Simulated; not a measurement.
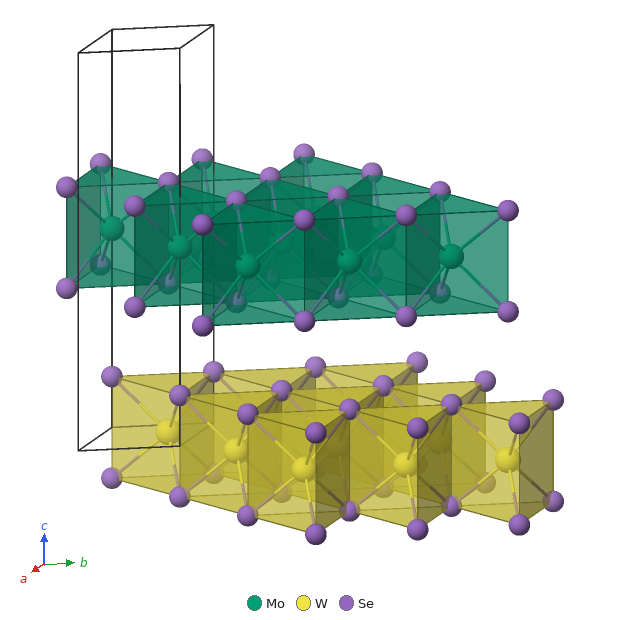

Polyhedra are drawn about Mo and W (bonds: Mo–Se below 2.8 Å and Se–W below 2.8 Å); other atoms are plain spheres.

System MoWSe4 (space group P-6m2, No. 187); source of the atomic positions: the geometry relaxed at fixed volume with the program, DFT r2SCAN, scalar-relativistic, plane waves, PAW.

Question: What figure surrounds each Mo or W atom, and what does it share with the other drawn polyhedra?

Answer: Mo: MoSe6 trigonal prism, sharing edges with six neighbours; W: WSe6 trigonal prism, sharing edges with six neighbours.

Question: How do these polyhedra hang together as a whole?

Answer: They form layers of edge-sharing trigonal prisms parallel to (001).

Run time: the r2SCAN fixed-volume relaxation behind this (6 atoms in its input) took 3.3 min on one thread (processor not recorded). The program was a development build.
